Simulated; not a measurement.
```
Co In P
1.0
    -4.20628    7.28548   -6.90505
     8.41255    0.00000   -6.90505
    -4.20628   -7.28548   -6.90505
Co In P
1 23 24
Direct
  0.99983 0.16650 0.33317
  0.67101 0.32964 0.49555
  0.32887 0.00444 0.16935
  0.16222 0.83768 0.49630
  0.83602 0.49553 0.17111
  0.49864 0.66760 0.33308
  0.16297 0.32889 0.00435
  0.83777 0.00268 0.66220
  0.50093 0.16642 0.83197
  0.99975 0.66530 0.83427
  0.66587 0.83253 0.99920
  0.33509 0.50176 0.66843
  0.32656 0.16666 0.49725
  0.00000 0.33058 0.65990
  0.67214 0.00267 0.33328
  0.49953 0.83469 0.66611
  0.16392 0.49323 0.33333
  0.83284 0.66733 0.50061
  0.50066 0.33394 0.16618
  0.16728 0.99951 0.83399
  0.83600 0.16661 0.00547
  0.33277 0.66620 0.00136
  0.99994 0.83881 0.16933
  0.66803 0.49944 0.83287
  0.89108 0.05775 0.22442
  0.53878 0.20699 0.37447
  0.20904 0.87589 0.04285
  0.04113 0.70544 0.37365
  0.70952 0.37571 0.04256
  0.37272 0.54068 0.20929
  0.04032 0.20780 0.87211
  0.70922 0.87619 0.54238
  0.37402 0.04262 0.70606
  0.87596 0.53939 0.70735
  0.54106 0.70772 0.87439
  0.21018 0.37685 0.54351
  0.18007 0.05808 0.36959
  0.89141 0.20292 0.51340
  0.54144 0.87873 0.20952
  0.37249 0.71248 0.54051
  0.03626 0.34674 0.22475
  0.70756 0.54189 0.37595
  0.37522 0.20929 0.04090
  0.04262 0.87423 0.70855
  0.71206 0.04285 0.87478
  0.20718 0.53916 0.87915
  0.87619 0.70811 0.04539
  0.54581 0.37385 0.70582
```

Spin-polarised.

The calculation used DFT PBE, scalar-relativistic, plane waves, PAW.

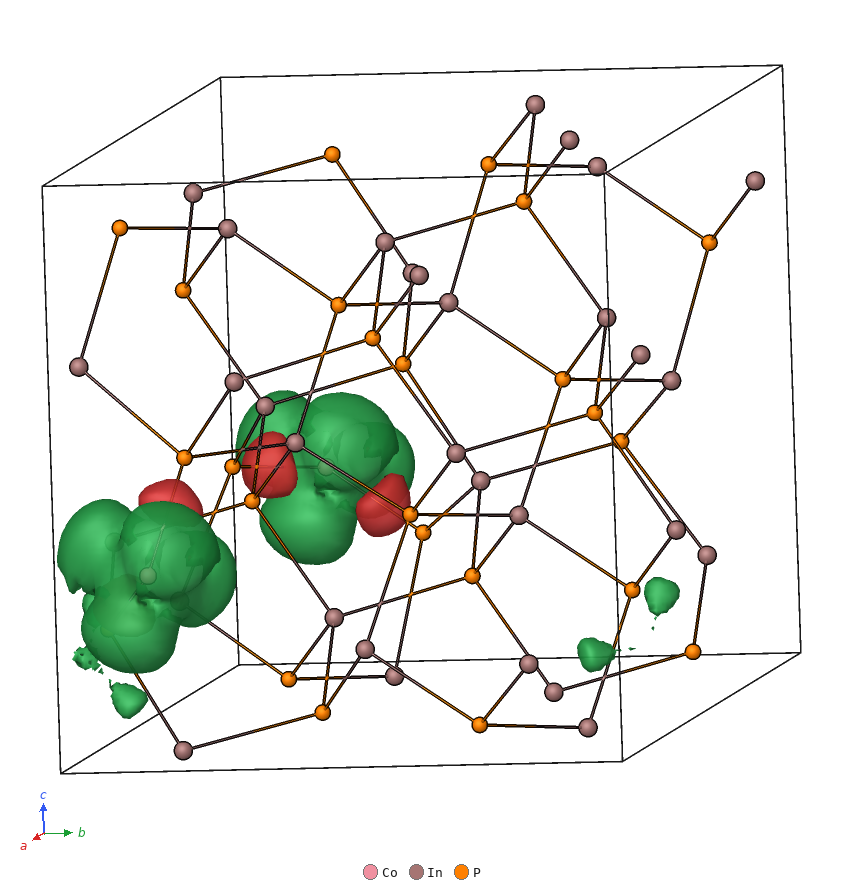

In₂₃CoP₂₄ (cell charge +1, with a compensating background) (cell with a defect). Isosurfaces of the spin density (up minus down) at +0.004 (green) and −0.004 e/Å³ (red), seen slightly off an axis. Sticks mark near contacts.

The density is the valence pseudo-density of a PAW calculation; it isn't the true density close to the nuclei.

### Which atoms carry the moments, and with what signs?

The spin density sits on Co: +0.9 μB in one cell of 48 atoms: a single local moment. The cell of the calculation (48 atoms) carries 1.0 μB of net spin moment.
